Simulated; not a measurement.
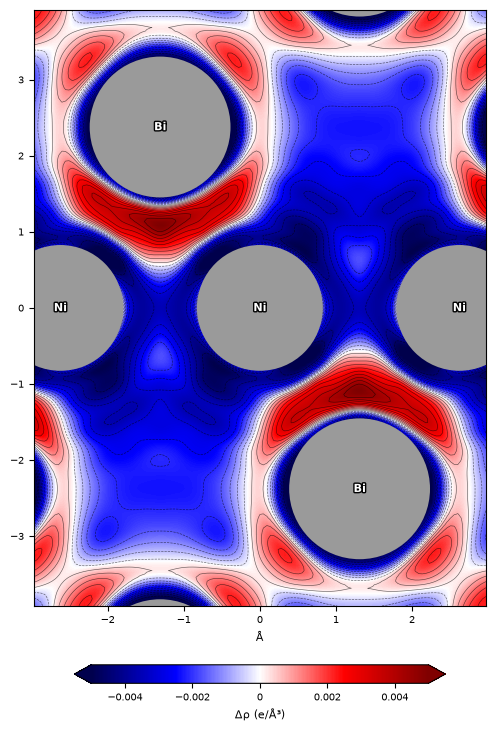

NiBi: difference of two self-consistent densities at the same geometry, ρ(r2SCAN) − ρ(PBE), on the (110) plane of the conventional cell. Grey discs cover the cores, where the PAW densities can't be compared. Cores are masked to 0.8 Å (Ni) and 0.9 Å (Bi).

Space group P6_3/mmc; computed without spin polarisation. Spin-orbit coupling, left out here, splits and shifts the levels of such heavy elements, by tenths of an eV up to several eV. The cell comes from a database of computed structures, not from a measurement.

Both runs: unnamed code, scalar-relativistic, plane waves and PAW, same cutoff, k-points and PAW files (made with PBE).

Q: What differs between the two levels of theory?

A: Against PBE, and outside the masked cores, the largest gain, 0.005 e/Å³, lies 1.2 Å from a bismuth nucleus and 1.7 Å from a nickel one, and the largest loss lies at the edge of the masked core of Ni. Bader charges are Ni −0.24 and Bi +0.24 e with PBE and Ni −0.18 and Bi +0.18 e with r2SCAN. Among metals such charges hang on how the charge between the atoms is shared out. At this volume the pressure is 3 GPa with PBE and 0 GPa with r2SCAN.

Run times: of two timed runs behind this (inputs of 4 atoms), the shorter took 58 s of wall time and the longer 78 s, on one thread of Arm Neoverse N1. Launch command: `dft run input.yaml --threads 1 --pin off --max-ram 2560MiB --backend cpu --events-out ev --progress --plain --runs-dir out`. The hosts were shared, so the times are rough. The program was a development build.
